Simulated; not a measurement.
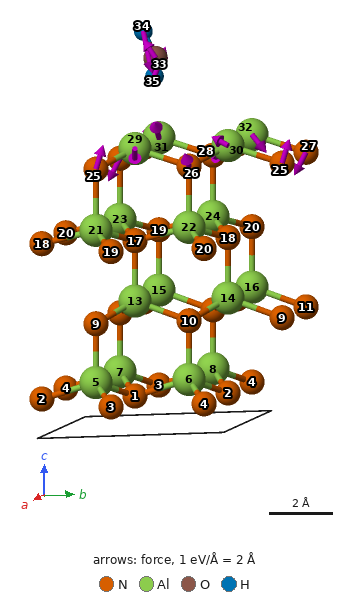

Starting geometry of a slab of composition Al₁₆H₂N₁₆O (cut from the P6_3mc phase) with the computed forces as purple arrows. A ball-and-stick model of the cell of the calculation, outlined in the plane, without the vacuum (origin shifted), seen slightly off an axis.

Case: 1 H2O a cell, tilted, over a bridge N-N site. The slab is the (0 0 1) face of AlN with H2O on it. 16 atoms are held fixed.

Method: DFT PBE+D3(BJ), scalar-relativistic, plane waves, PAW. Set-up: plane-wave cutoff 420 eV; k-point mesh 3 × 3 × 1; occupations gaussian; smearing width 0.05 eV; no spin polarisation; dipole correction; atoms relaxed in a fixed cell; force threshold 0.04 eV/Å; at most 100 steps.

**Is this structure relaxed? If not, where do the atoms go?**

It isn't relaxed: the largest force vector, on an H atom, is 0.71 eV/Å. The final displacements have little in common with the starting forces (cosine between the two patterns 0.16). The energy falls by 4.034 eV per cell of the calculation in 36 accepted moves (38 points after the start). The largest force component left free by the constraints goes from 0.66 to 0.011 eV/Å. The line search rejected the trial steps at points 28, 36 of the run, counted from 0. The atom that moves furthest is an H atom (2.54 Å at 79° to the normal (−c side)). By element the largest moves are H 2.54 Å, O 1.21 Å, Al 0.43 Å, N 0.09 Å. The lattice vectors keep their values. Near-neighbour distances that change, for instance: H–O 0.990 → 3.171 Å, Al–H 3.285 → 1.599 Å, Al–O 3.018 → 1.727 Å, Al–N 2.982 → 2.473 Å. New near contacts form, among them: Al–H (3.29 → 1.60 Å), Al–O (3.02 → 1.73 Å). Near contacts open, among them: H–O (0.99 → 3.17 Å). Among the angles between lasting bonds that change: Al–N–Al 106.1° → 93.0°, Al–N–Al 106.1° → 93.6°, Al–N–Al 106.1° → 94.6°.

Limits of the set-up: the periodic images lie only 6.2 Å apart, so the values are limited by the cell's size.

The PBE+D3(BJ) relaxation behind this (35 atoms in its input) needed 29 min of wall time on 2 threads of Intel Xeon Platinum 8259CL (Skylake/Cascade Lake), with a peak memory of 1.7 GiB. Command: `dft run input.yaml --threads 2 --pin off --max-ram 5120MiB --backend cpu --events-out ev --progress --plain --runs-dir out`. The host was shared, so the time is rough. The program was a development build.
